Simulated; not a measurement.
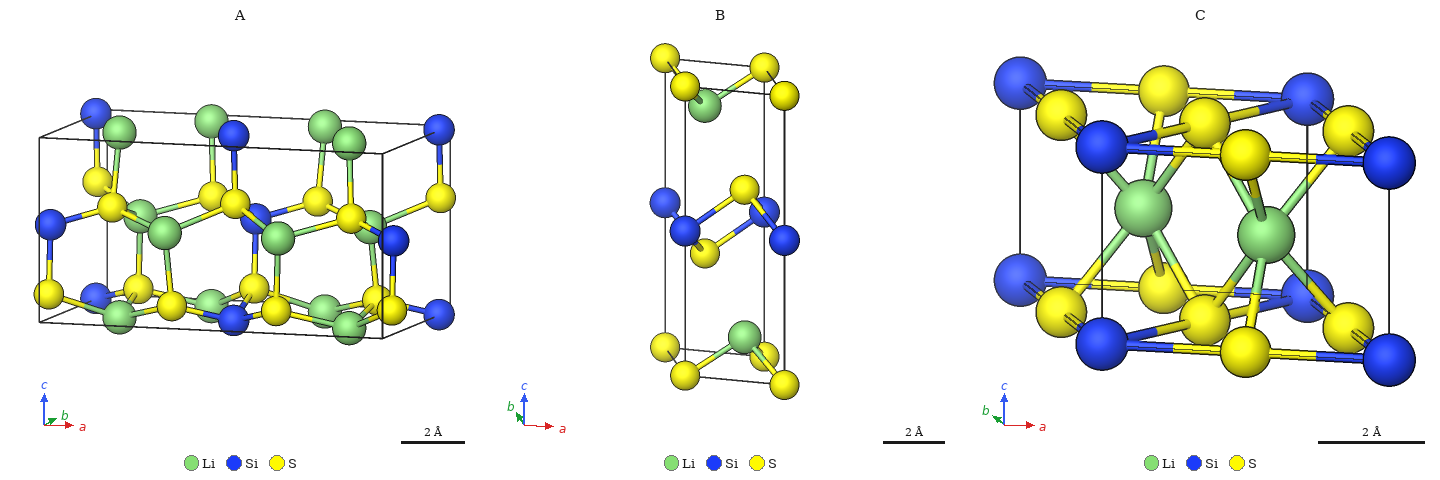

Three structures of Li$_{2}$SiS$_{3}$, each relaxed to rest (conventional cells in solid outline, small ones repeated, each panel with its own scale). Method: DFT PBE, scalar-relativistic, plane waves, PAW, without spin polarisation.

### Give the type and space group of each panel.

A: 24 atoms a cell on a base-centred orthorhombic lattice, Cmc2_1; B: 6 atoms a cell on a primitive hexagonal lattice, P-3m1; C: 6 atoms a cell on a primitive hexagonal lattice, P6/mmm.

### Which of these is lowest in energy, and how far above it do the others lie?

A, then B (+277 meV/atom) and C (+900 meV/atom), energies at zero smearing.

### Collect the results in a table.

| panel | structure | E − E(lowest) (meV/atom) | volume (Å³/atom) | gap (eV) |
| --- | --- | --- | --- | --- |
| A | Cmc2_1 | 0 | 19.9 | 3.18 |
| B | P-3m1 | 277 | 16.9 | metal |
| C | P6/mmm | 900 | 17.4 | metal |

Some of these may be structure types tried for this composition rather than known phases, and the most stable form need not be among them. Gaps are taken on the k-mesh, the band path or extra points of each run.

Wall time of the runs: PBE cell relaxation (2 runs, 6 to 12 atoms), 39 to 96 s each; PBE single point (6 atoms), 2.1 min. They ran on one thread of various Arm Neoverse and Intel Xeon processors. The times give a sense of scale, and aren't a controlled comparison. The hosts were shared, so the times are rough. The program was a development build.
